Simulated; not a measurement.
```
Pt S
1.0
     3.53175    0.00000    0.00000
     0.00000    3.53175    0.00000
     0.00000    0.00000    6.11213
Pt S
2 2
Cartesian
  0.0000 1.7659 0.0000
  1.7659 0.0000 3.0561
  0.0000 0.0000 1.5280
  0.0000 0.0000 4.5841
```

Space group P4₂/mmc; a structure from a database of computed crystals, not necessarily the ambient phase.

Level of theory: Kohn-Sham DFT of a periodic cell, PBE, built-in PAW.

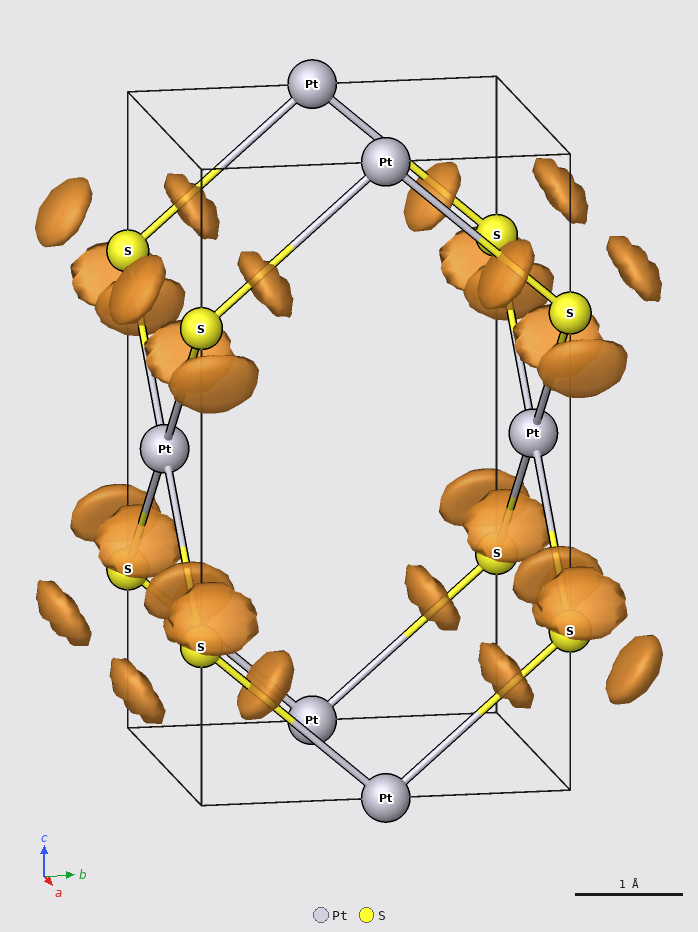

PtS. Isosurface of the ELF at 0.85 (orange), seen slightly off an axis. Only the valence region is drawn (cores and ρ < 0.01 e/Å³ removed). Sticks mark near contacts.

Q: Identify the bonds, lone pairs and shells in this picture.

A: The ELF exceeds this value in eight lobes of the valence shell of S pointing towards Pt (polar bonds), counted in one cell of 4 atoms. Any copies at cell faces, edges or corners count once. Along the contacts the grid gives the following. Pt–S (2.34 Å): the ELF peaks at about 0.90 in the valence shell of S, 0.8 Å from its nucleus, and is about 0.45 at the midpoint.

Q: Metal or insulator at this level of theory?

A: It is gapped, with a Kohn–Sham gap of 0.42 eV on the k-point mesh (the band edges may lie off the mesh, which would make the gap smaller).

The PBE cell relaxation behind this (4 atoms in its input) needed 7.1 s on 2 threads of Intel Xeon Platinum 8488C (Sapphire Rapids), with a peak memory of 0.45 GiB. Launch command: `dft run input.yaml --threads 2 --pin off --max-ram 5632MiB --backend cpu --events-out ev --progress --plain --runs-dir out`. The host was shared, and the program was a development build.
